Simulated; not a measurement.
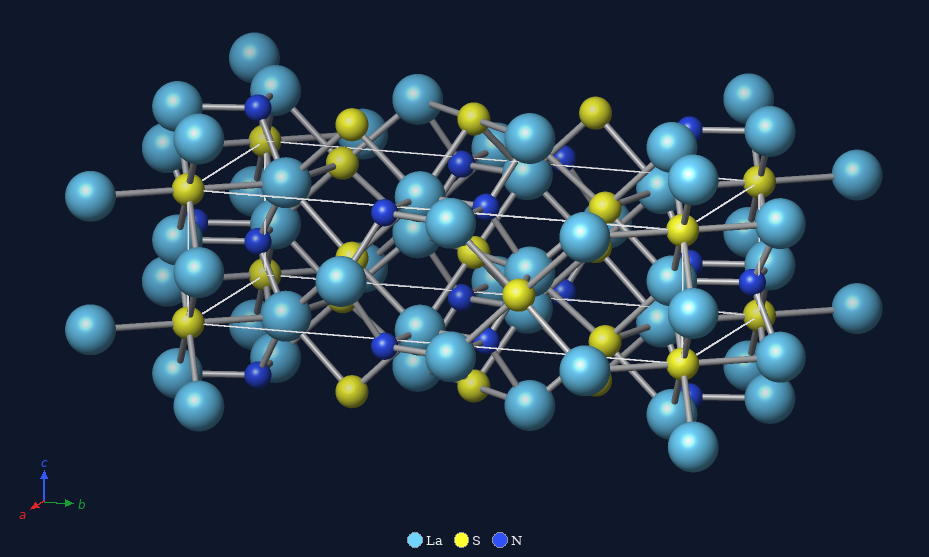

The figure gives a ball-and-stick picture of the atoms, viewed slightly off an axis. The conventional unit cell is drawn as a box. Neighbours across the faces are drawn wherever a bond reaches them.

La$_{4}$S$_{3}$N$_{2}$, space group Pnnm (No. 58), a = 6.723 Å, b = 15.664 Å, c = 4.086 Å, α = 90.00°, β = 90.00°, γ = 90.00°. The structure comes from a structure listed in the Materials Project. Earlier steps of the study may have refined or changed the cell and positions. It was the input of a calculation with the program.

This one geometry was computed with an electronic-structure code (DFT, plane waves, PAW) at five levels of theory: PBE with spin-orbit coupling, HSE06, PBE0, r2SCAN and PBE. It was relaxed beforehand with r2SCAN.

Q: How does the band gap change with the level of theory?

A: PBE with spin-orbit coupling: a gap of 1.16 eV, indirect; PBE: a gap of 1.18 eV, indirect; r2SCAN: a gap of 1.42 eV, indirect; HSE06: a gap of 1.95 eV, indirect; PBE0: a gap of 2.65 eV, indirect.

Q: Collect the results in a table.

A:
| level | cutoff (eV) | k-mesh of the run's cell | gap (eV) | pressure (GPa) |
| --- | --- | --- | --- | --- |
| PBE with spin-orbit coupling | 420 | 4×2×6 | 1.16 | 0.0 |
| HSE06 | 420 | 2×2×4 | 1.95 | -0.9 |
| PBE0 | 420 | 2×2×4 | 2.65 | -0.8 |
| r2SCAN | 500 | 4×2×6 | 1.42 | 0.0 |
| PBE | 420 | 4×2×6 | 1.18 | 0.1 |

Gaps are taken on the k-mesh, the band path or extra points of each run.

Time and hardware: 5 timed runs behind this (inputs of 18 atoms) needed 5.2 s to 2.5 min of wall time each (median 18 s), on one NVIDIA H100 GPU, with 4 threads of AMD EPYC 7R13 (Zen 3). Of these: PBE band structure, 5.2 s; r2SCAN single point, 7.2 s; HSE06 single point, 2.4 min; PBE0 single point, 2.5 min. Each time covers all that its run computed. The hosts were shared, and the program was a development build.
